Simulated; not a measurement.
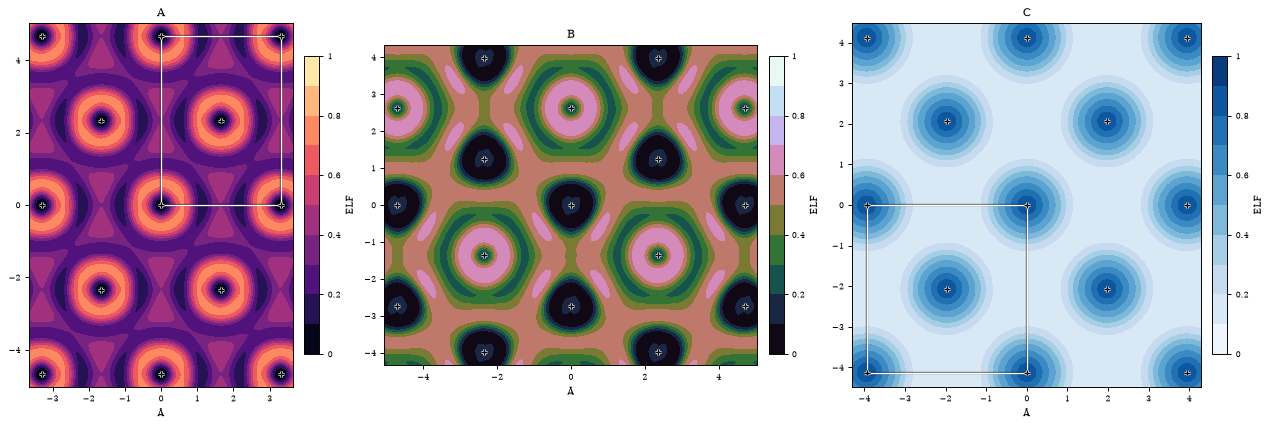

The electron localisation function of 3 systems, each on a plane through atoms (crosses mark nuclei in the plane).

Theory: DFT PBEsol, scalar-relativistic, plane waves, PAW.

System 1: Ag, the (110) plane of the conventional cell. Space group Immm; a structure from a database of computed crystals, not necessarily the ambient phase; changed on purpose from its base cell (uniaxial strain along a, b, c and atoms relaxed: +3.0 %).

```
CELL_PARAMETERS angstrom
2.03668 -2.03668 0.00000
2.08803 2.08803 0.00000
0.00000 0.00000 3.94746
ATOMIC_POSITIONS crystal
Ag 0.00000 0.00000 0.00000
Ag 0.50000 0.50000 0.50000
```

System 2: Ta, the (101̄) plane of the conventional cell. Space group Im-3m; computed pressure about −4 GPa in this cell; computed without spin polarisation.

System 3: Al$_{2}$Ru, the (001) plane of the conventional cell. Space group Fddd; a cell that goes back to a database of computed crystals (as listed there, or changed since), not necessarily the ambient phase; computed without spin polarisation.

Question: Match each panel to its system.

Answer: Panel A is system 2, Ta: the plane holds Ta. Ta–Ta (2.86 Å): the ELF is about 0.30 at the midpoint. Panel B is system 3, Al$_{2}$Ru: the plane holds Al and Ru. Al–Ru (2.62 Å): the ELF is about 0.40 at the midpoint. Panel C is system 1, Ag: the plane holds Ag. Ag–Ag (2.85 Å): the ELF is about 0.15 at the midpoint; no shared electron pair shows on this line.

Wall times: PBEsol single point (2 runs), 1.6 to 94 s each; PBEsol cell relaxation (2 atoms), 75 s. They ran on one thread of Intel Xeon 6975P-C (Granite Rapids). Launch command: `dft run input.yaml --threads 1 --pin off --max-ram 2560MiB --backend cpu --events-out ev --progress --plain --runs-dir out`. This isn't a like-for-like benchmark. The hosts were shared with other jobs. The program was a development build.
